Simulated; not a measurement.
Geometry relaxation, with input and output: Ge

Ge (P6₃/mmc, 4 atoms in the cell), computed with DFT PBEsol, scalar-relativistic, plane waves, PAW, no spin polarisation.

The structure derives from a Materials Project entry. Figures and captions count atoms from 1; the log counts them from 0 in places.

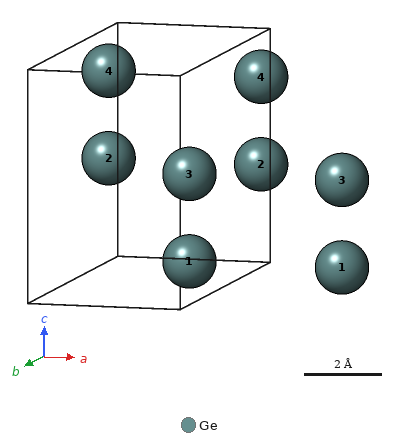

The input geometry (spheres-only view of the cell of the calculation, repeated 2 × 1 × 1, seen at an oblique angle; atoms are numbered from 1 in the order of the input). An atom can appear more than once, as a periodic image.

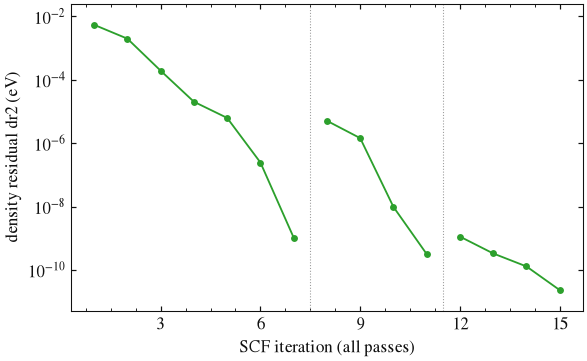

Convergence of the self-consistent field: density residual dr2 against the SCF iteration. The dotted lines part the SCF passes of the relaxation: geometry steps, rejected trials and re-solves on a re-selected basis. The passes take 7, 4 and 4 iterations.

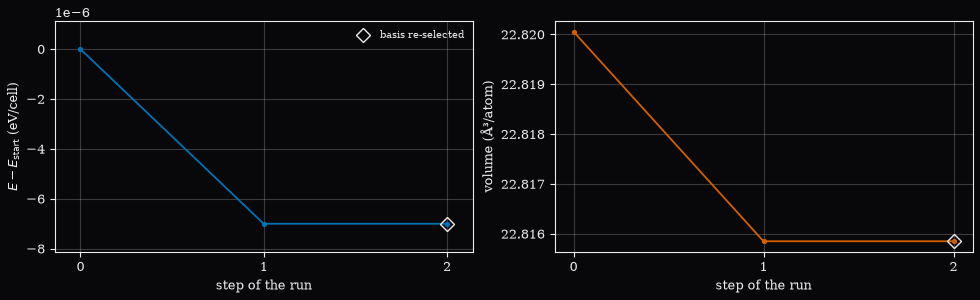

Progress of the relaxation, step by step (the first geometry is step 0 here and step 1 in the log). No atom moves by more than 0.005 Å relative to the cell. The space group stays P6_3/mmc (No. 194). The energy falls by next to nothing (0.0 meV per cell of the calculation) in 1 geometry step. Largest force component: 0.005 eV/Å at the start, 0.0045 eV/Å at the end. The pressure goes from −0.01 to 0.00 GPa. A last SCF at the same geometry on a re-selected plane-wave basis shifts the energy by next to nothing (0.0 meV per cell of the calculation). (Atoms are counted from 1 in the order of the input.)

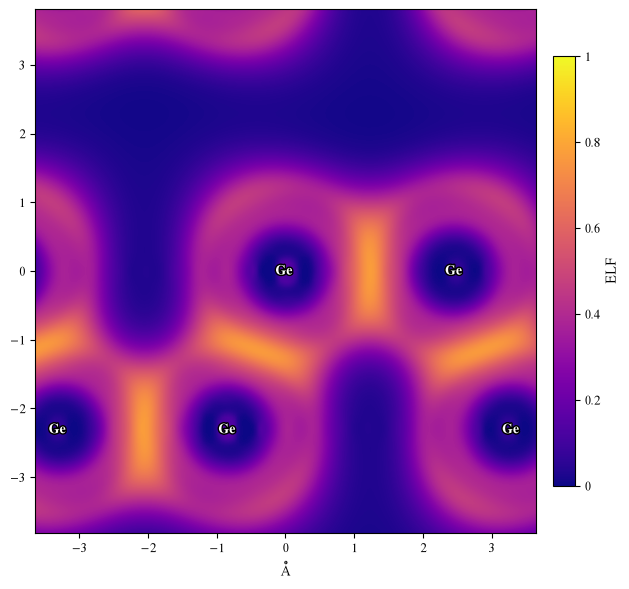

Electron localisation function on the (110) plane of the conventional cell. Atoms in the plane: Ge. The fields are those of the smooth PAW valence density.

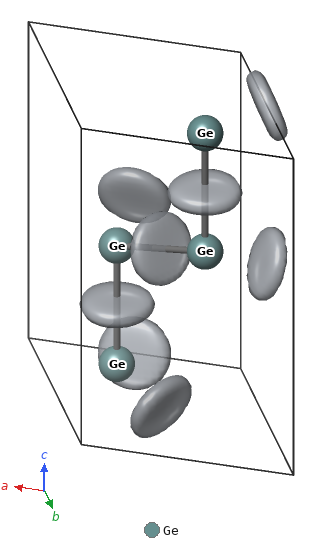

Isosurface of the electron localisation function at 0.65 (grey), seen at an oblique angle. Core shells and regions of very low density are left out. Sticks mark near contacts. The outline is the cell set on symmetry axes.

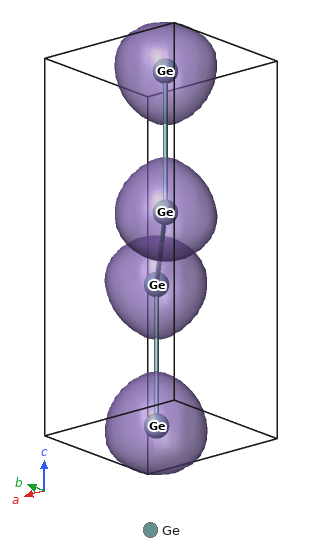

Isosurface of the valence pseudo-density at 0.6 e/Å³ (purple), seen at an oblique angle. Sticks mark near contacts. The outline is the cell set on symmetry axes. At this value the density breaks into separate islands; it holds about 75 % of the electrons treated as valence (semicore included). It is pinched off along the Ge–Ge (2.45 Å) contacts. On the grid the lowest density along these lines, outside the cores, is 0.5 e/Å³ (Ge–Ge, 2.45 Å).

The input that produced these results follows, with the program's output.

Input file:
```yaml
crystal:
  lattice:
    - [3.9986409602, 0.0, 0.0]
    - [-1.9993204801, 3.4629246522, 0.0]
    - [0.0, 0.0, 6.5920608992]
  atoms:
    - { symbol: Ge, position: [0.6666666667, 0.3333333333, 0.062777968] }
    - { symbol: Ge, position: [0.3333333333, 0.6666666667, 0.562777968] }
    - { symbol: Ge, position: [0.6666666667, 0.3333333333, 0.437222032] }
    - { symbol: Ge, position: [0.3333333333, 0.6666666667, 0.937222032] }
basis:
  ecutwfc: 420
kpoints:
  mp_grid: { grid: [12, 12, 6] }
hamiltonian:
  xc: pbesol
scf:
  occupations: { method: gaussian, width: 0.1 }
output:
  forces: true
  stress: true
  eigenvalues: true
  write_density: true
  write_potential: true
  elf: true
  volumetric_format: npy
relax:
  adjacent_minimum: "off"
  f_tol: 0.005
  max_steps: 80
  cell: { stress_tol: 0.05 }
```

Launched with:
```bash
dft run input.yaml --threads 2 --pin off --max-ram 5120MiB --backend cpu --events-out ev --progress --plain --runs-dir out
```

The program's output:
```
Engine: dft, x86_64-unknown-linux-gnu
Pseudopotentials: kind: paw
Pseudopotential: Ge, paw, valence charge 14, recommended cutoff 420 eV (normal), Ge.paw
Functional definition: PBEsol
  exchange = pbesol_x
  correlation = pbesol_c
Crystal: 4 atoms, lattice volume = 91.280 Å³
Basis set: ecut = 420 eV, 1787 PW (Γ), exchange–correlation on 54×54×90 points (8 copies of the dense FFT grid, shifted against one another)
Bands: 34, of which v1, the nominal top of the filled ones, is band 28 counted from 1 (27 counted from 0)
Symmetry: 24 space group operations
Space group: P63/mmc (ITA 194), of the structure as read, at distance tolerance 4.5e-5 Å
k-points: 76 of 864
Non-local potential: Ge, projectors of the file, l = 0: 2, l = 1: 2, l = 2: 3, l = 3: 1
PAW form: soft (Blöchl's): semilocal exchange-correlation on the pseudo side does not see the compensation charge
PAW frozen core: Ge, regenerated for the run's functional, and the local potential with it (the file was generated under x = pbe(κ = 0.804, μ = 0.2195149727645171), c = pbe(β = 0.06672455060314922))
PAW one-centre angular grid: Ge, 590 points (default); XC on 64 Gauss nodes
Initial density: superposition of atomic densities (neutral atoms: chi_scale 0, normalization atom), corrected by the library's trained network
Initial wavefunctions: pseudopotential atomic-orbital guess
Functional: x = pbesol(κ = 0.804, μ = 0.12345679012345678), c = pbesol(β = 0.046)
SCF iter   1: F=—  HF=-17013.926892 eV  |F-HF|=—  |Δ(HF+E_count)|=         —  Δρ=2.26e-3  dr2=5.45e-3  ethr=1.77e-3  ⟨swp⟩=5.7  Hψ=9809  notcnv=0  defer=1
preconditioner: auto → Resta (q_TF=auto, 2.515 Å⁻¹)  ε∞=2.7  [insulator: Δε(μ)=0.144 eV  Ē_g=22.480 eV  σ=0.100 eV  W_gap=0.65  n_scr=22 (ndim 8)  ℏωp=29.1 eV  f_vac=0.072  D(μ)=0.12/eV (n_scr^D=0)  ε∞_Penn≈2.7]
SCF iter   2: F=—  HF=-17013.923430 eV  |F-HF|=—  |Δ(HF+E_count)|=   3.46e-3  Δρ=1.43e-3  dr2=1.99e-3  ethr=9.74e-6  ⟨swp⟩=2.0  Hψ=5321  notcnv=0  defer=1
SCF iter   3: F=—  HF=-17013.923554 eV  |F-HF|=—  |Δ(HF+E_count)|=   1.23e-4  Δρ=6.84e-4  dr2=1.94e-4  ethr=3.55e-6  ⟨swp⟩=2.0  Hψ=4612  notcnv=0  defer=1
SCF iter   4: F=—  HF=-17013.923284 eV  |F-HF|=—  |Δ(HF+E_count)|=   2.69e-4  Δρ=1.68e-4  dr2=2.03e-5  ethr=3.47e-7  ⟨swp⟩=2.0  Hψ=4612  notcnv=0  defer=1
SCF iter   5: F=—  HF=-17013.923233 eV  |F-HF|=—  |Δ(HF+E_count)|=   5.18e-5  Δρ=1.20e-4  dr2=6.26e-6  ethr=3.62e-8  ⟨swp⟩=2.0  Hψ=3145  notcnv=0  defer=1
SCF iter   6: F=—  HF=-17013.923231 eV  |F-HF|=—  |Δ(HF+E_count)|=   1.91e-6  Δρ=2.38e-5  dr2=2.45e-7  ethr=1.12e-8  ⟨swp⟩=2.0  Hψ=4532  notcnv=0  defer=1
SCF iter   7: F=-17013.923231 eV  HF=-17013.923231 eV  |F-HF|=1.65e-9  |Δ(HF+E_count)|=   2.26e-7  Δρ=9.12e-7  dr2=1.04e-9  ethr=1.79e-10  ⟨swp⟩=10.2  Hψ=17430  notcnv=0
SCF 1 converged in 7 iterations: F = -17013.923231 eV  dr2 = 1.04e-9
  greatest PAW one-centre occupation: 0.998 electrons in one spin orbital (limit 2), on the Ge atom at site 2 (counted from 0), in its partial waves of l = 2
relax step   1: F+E_penalty+E_count = -17013.92323055 eV  Δ(F+E_penalty+E_count) = +0.000e0 eV  max|allowed force component| = 5.048e-3 eV/Å  Δτ_max = 0.0000 Å  P = -0.013 GPa  Ω = 91.280 Å³  (7 SCF iters, dr2 threshold 1.00e-7 eV, accepted)
Crystal: 4 atoms, lattice volume = 91.263 Å³
Basis set: ecut = 420 eV, 1763 PW (Γ), exchange–correlation on 54×54×90 points (8 copies of the dense FFT grid, shifted against one another)
Initial density: handed on by an earlier stage of this run
Initial wavefunctions: those handed on with the density
iter 1 solved again at ethr=6.91e-9 eV; its pass at ethr=3.10e-3 eV (dr2=3.87e-6 eV) is discarded
SCF iter   1: F=—  HF=-17013.923305 eV  |F-HF|=—  |Δ(HF+E_count)|=         —  Δρ=8.28e-5  dr2=5.08e-6  ethr=6.91e-9  ⟨swp⟩=3.1  Hψ=13122  notcnv=0
preconditioner: auto → Resta (q_TF=auto, 2.515 Å⁻¹)  ε∞=2.7  [insulator: Δε(μ)=0.163 eV  Ē_g=22.533 eV  σ=0.100 eV  W_gap=0.73  n_scr=22 (ndim 8)  ℏωp=29.1 eV  f_vac=0.064  D(μ)=0.12/eV (n_scr^D=0)  ε∞_Penn≈2.7]
SCF iter   2: F=—  HF=-17013.923239 eV  |F-HF|=—  |Δ(HF+E_count)|=   6.67e-5  Δρ=4.46e-5  dr2=1.44e-6  ethr=6.91e-9  ⟨swp⟩=2.0  Hψ=3006  notcnv=0
SCF iter   3: F=—  HF=-17013.923238 eV  |F-HF|=—  |Δ(HF+E_count)|=   4.98e-7  Δρ=2.89e-6  dr2=9.69e-9  ethr=2.57e-9  ⟨swp⟩=2.0  Hψ=3183  notcnv=0
SCF iter   4: F=-17013.923238 eV  HF=-17013.923238 eV  |F-HF|=1.89e-10  |Δ(HF+E_count)|=   1.11e-9  Δρ=6.21e-7  dr2=3.14e-10  ethr=2.84e-12  ⟨swp⟩=6.2  Hψ=13001  notcnv=0
SCF 2 converged in 4 iterations: F = -17013.923238 eV  dr2 = 3.14e-10
  greatest PAW one-centre occupation: 0.998 electrons in one spin orbital (limit 2), on the Ge atom at site 3 (counted from 0), in its partial waves of l = 2
relax step   2: F+E_penalty+E_count = -17013.92323818 eV  Δ(F+E_penalty+E_count) = -7.626e-6 eV  max|allowed force component| = 4.492e-3 eV/Å  Δτ_max = 0.0009 Å  P = -0.003 GPa  Ω = 91.263 Å³  energy of the carried Pulay correction = +2.469e-6 eV  (4 SCF iters, dr2 threshold 1.59e-9 eV, accepted)
Initial wavefunctions: pseudopotential atomic-orbital guess (no wavefunctions were taken with the density)
iter 1 solved again at ethr=2.72e-7 eV; its pass at ethr=3.10e-3 eV (dr2=1.52e-4 eV) is discarded
SCF iter   1: F=—  HF=-17013.923303 eV  |F-HF|=—  |Δ(HF+E_count)|=         —  Δρ=1.58e-6  dr2=1.12e-9  ethr=2.72e-7  ⟨swp⟩=2.0  Hψ=15111  notcnv=0
eigensolver tolerance schedule: the retry pair's looser diagonalisation over-reported the residual by 136299.24 of it (diagonalisation noise at an unbounded share of the residual, at the tolerance the schedule requests for it); recorded, not acted on — ethr = c·dr2/N_el stays at c = 1.0e-1
SCF iter   2: F=—  HF=-17013.923238 eV  |F-HF|=—  |Δ(HF+E_count)|=   6.56e-5  Δρ=7.83e-7  dr2=3.29e-10  ethr=2.00e-12  ⟨swp⟩=3.0  Hψ=6847  notcnv=0
SCF iter   3: F=—  HF=-17013.923238 eV  |F-HF|=—  |Δ(HF+E_count)|=  2.84e-10  Δρ=4.30e-7  dr2=1.28e-10  ethr=1.00e-12  ⟨swp⟩=2.0  Hψ=4104  notcnv=0
SCF iter   4: F=-17013.923238 eV  HF=-17013.923238 eV  |F-HF|=4.00e-11  |Δ(HF+E_count)|=  3.64e-11  Δρ=2.03e-7  dr2=2.29e-11  ethr=1.00e-12  ⟨swp⟩=4.5  Hψ=11968  notcnv=0
SCF 3 converged in 4 iterations: F = -17013.923238 eV  dr2 = 2.29e-11
relax step   3: F+E_penalty+E_count = -17013.92323759 eV  Δ(F+E_penalty+E_count) = +5.892e-7 eV  max|allowed force component| = 4.493e-3 eV/Å  Δτ_max = 0.0000 Å  P = -0.003 GPa  Ω = 91.263 Å³  stress off target by 3.05e-2 GPa  SCF on the basis re-selected at this cell (its energy is not comparable with the rows above)  (4 SCF iters)
basis re-selected at this cell: Δ(F+E_penalty+E_count) = +5.892e-7 eV, ΔP = +0.000 GPa vs the last step (what re-selecting the basis moved, of the pressure what is left beyond the Pulay correction that the steps carried, after the strain that the cell walked since its last selection, with what the two solves' SCF thresholds leave and, on support functions, any second-order correction that the steps lacked; it is no measure of the basis error at this ecutwfc). This SCF's stress stands 3.05e-2 GPa from its target on what of the cell is left free (relax.cell.stress_tol is 5.00e-2 GPa) and its largest allowed force component is 4.49e-3 eV/Å (relax.f_tol is 5.00e-3 eV/Å): within both
SCF converged after 4 iterations
Free energy (F): -17013.923238 eV
Harris-Foulkes:  -17013.923238 eV  (|F-HF|=4.00e-11)
Internal energy: -17013.922634 eV  (E = F + TS)
E sigma→0 (E₀):  -17013.922936 eV
Entropy (-TS):   -0.000604 eV (-0.151 meV/atom)
Fermi energy:    8.410456 eV
--- Per-component energies (eV) ---
  E_band       = -610.119439
  E_kinetic    = 446.081127
  E_local      = -9925.184821  (includes V_loc(G=0)·N_el)
  E_nonlocal   = 1680.725977
  E_hartree    = 4350.332809
  E_xc         = -299.777615
  E_vxc        = -258.813956  (∫ρ·V_xc dr)
  E_paw        = -7916.687286  (= ΣΔE_a)
  E_vpaw       = -1253.595249  (= ΣTr[D̂ρ^β])
  E_aug_tail   = 0.001401  (compensation charges beyond the density's cutoff)
  E_ewald      = -5353.085970
  E_core_change = 3.671745  (= ΣΔE_core)
  E_smearing   = -0.000604  (= −TS)
  E_closure    = -0.000000  (closes the sum)
  Σ components = -17013.923238   (vs F -17013.923238, Δ=0.00e0)
--- Forces (eV/Å), atoms counted from 1 ---
  atom   1  Ge     0.00000000     0.00000000    -0.00449327
  atom   2  Ge     0.00000000    -0.00000000    -0.00449327
  atom   3  Ge    -0.00000000     0.00000000     0.00449327
  atom   4  Ge     0.00000000    -0.00000000     0.00449327
  max |Σ_I F_I| component: 3.70e-17 eV/Å
--- Stress (GPa, compression-positive) ---
        0.011148      -0.000000       0.000000
        0.000000       0.011148      -0.000000
        0.000000      -0.000000      -0.030476
  P = ⅓ Tr σ = -0.0027 GPa (-0.027 kbar)
--- Band table (eV; the first three rows and the last of 76) ---
  k-point 0: bands = ["-16.5006", "-16.5006", "-16.4625", "-16.4623", "-16.4623", "-16.4494", "-16.4368", "-16.4368", "-16.3845", "-16.3845", "-16.2602", "-16.2602", "-16.2465", "-16.2306", "-16.2269", "-16.2269", "-16.2088", "-16.2088", "-16.1790", "-16.1790", "-4.4103", "-2.3597", "0.7497", "6.9055", "6.9055", "8.2296", "8.2462", "8.3466", "8.5117", "8.5117", "10.6250", "10.6250", "11.1185", "12.9189"]
  k-point 1: bands = ["-16.4987", "-16.4987", "-16.4668", "-16.4668", "-16.4613", "-16.4499", "-16.4320", "-16.4320", "-16.3880", "-16.3880", "-16.2575", "-16.2575", "-16.2458", "-16.2320", "-16.2292", "-16.2292", "-16.2062", "-16.2062", "-16.1808", "-16.1808", "-4.3265", "-2.6269", "1.1861", "6.6831", "6.9793", "6.9793", "8.3331", "8.3331", "8.3362", "9.5296", "10.8034", "10.8034", "11.1991", "12.7236"]
  k-point 2: bands = ["-16.4933", "-16.4933", "-16.4757", "-16.4757", "-16.4583", "-16.4516", "-16.4216", "-16.4216", "-16.3973", "-16.3973", "-16.2508", "-16.2508", "-16.2436", "-16.2355", "-16.2349", "-16.2349", "-16.2000", "-16.2000", "-16.1856", "-16.1856", "-4.0784", "-3.1606", "2.2227", "5.0757", "7.1949", "7.1949", "7.9430", "7.9430", "8.6024", "9.5108", "11.2175", "11.2175", "12.2646", "12.2646"]
  k-point 75: bands = ["-16.5164", "-16.5164", "-16.4933", "-16.4933", "-16.4273", "-16.4273", "-16.3627", "-16.3627", "-16.3389", "-16.3389", "-16.3220", "-16.3220", "-16.2864", "-16.2864", "-16.2555", "-16.2555", "-16.1819", "-16.1819", "-16.1566", "-16.1566", "-1.2996", "-1.2996", "0.2142", "0.2142", "4.0753", "4.0753", "6.3635", "6.3635", "9.5868", "9.5868", "12.4337", "12.4337", "14.1440", "14.1440"]
--- Relaxed structure (2 steps of the walk, 2 accepted, 1 SCFs on fresh bases) ---
  F+E_penalty+E_count = -17013.92323759 eV   max|allowed force component| = 4.493e-3 eV/Å   (the final SCF, on the basis selected at the relaxed cell)
  cell:  # Å, volume = 91.2634 Å³
    - [3.996967863874907, 0.0, -1.1402570056626267e-34]
    - [-1.9984839319374534, 3.461475708225692, -4.1736303091569815e-35]
    - [-1.8797995861156604e-34, -1.8797995861156604e-34, 6.596365133831953]
  atoms:
    - { symbol: Ge, position: [0.6666666666666666, 0.3333333333333333, 0.06291185649519308] }
    - { symbol: Ge, position: [0.3333333333333333, 0.6666666666666666, 0.5629118564951932] }
    - { symbol: Ge, position: [0.6666666666666666, 0.3333333333333333, 0.43708814350480685] }
    - { symbol: Ge, position: [0.3333333333333333, 0.6666666666666666, 0.9370881435048067] }
```

Trajectory as extended XYZ (Å, eV, eV/Å), 3 frames, from step=1 to step=3:
```
4
Lattice="3.9986 0.0000 0.0000 -1.9993 3.4629 0.0000 0.0000 0.0000 6.5921" Properties=species:S:1:pos:R:3:forces:R:3 step=1 energy=-17013.92323 pressure_GPa=-0.01
Ge    1.9993    1.1543    0.4138    0.0000   0.0000   0.0050
Ge    0.0000    2.3086    3.7099    0.0000   0.0000   0.0050
Ge    1.9993    1.1543    2.8822    0.0000   0.0000  -0.0050
Ge    0.0000    2.3086    6.1782    0.0000   0.0000  -0.0050
4
Lattice="3.9970 0.0000 0.0000 -1.9985 3.4615 0.0000 0.0000 0.0000 6.5964" Properties=species:S:1:pos:R:3:forces:R:3 step=2 energy=-17013.92324 pressure_GPa=-0.00
Ge    1.9985    1.1538    0.4150    0.0000   0.0000  -0.0045
Ge    0.0000    2.3077    3.7132    0.0000   0.0000  -0.0045
Ge    1.9985    1.1538    2.8832    0.0000   0.0000   0.0045
Ge    0.0000    2.3077    6.1814    0.0000   0.0000   0.0045
4
Lattice="3.9970 0.0000 0.0000 -1.9985 3.4615 0.0000 0.0000 0.0000 6.5964" Properties=species:S:1:pos:R:3:forces:R:3 step=3 energy=-17013.92324 pressure_GPa=-0.00
Ge    1.9985    1.1538    0.4150    0.0000   0.0000  -0.0045
Ge    0.0000    2.3077    3.7132    0.0000   0.0000  -0.0045
Ge    1.9985    1.1538    2.8832    0.0000   0.0000   0.0045
Ge    0.0000    2.3077    6.1814    0.0000   0.0000   0.0045
```

Summary:

| quantity | value |
| --- | --- |
| outcome | converged |
| space group (tolerance 0.01 Å) | P6₃/mmc (194) |
| electrons treated | 56 |
| free energy | −17013.9232 eV |
| Fermi energy | 8.410 eV |
| gap on the k-point mesh | none (metallic) |
| pressure | 0.00 GPa |
| final volume | 91.26 Å³ |
| largest force (length of the vector) at the end | 0.004 eV/Å |
| final cell | a = 3.997 Å, b = 3.997 Å, c = 6.596 Å, α = 90.00°, β = 90.00°, γ = 120.00° |
| hardware | 2 threads of Intel Xeon @ 2.50GHz (Skylake/Cascade Lake), 32 GiB of memory available, shared host |
| wall time | 20 s (CPU time 38 s) |
| peak memory | 0.55 GiB |
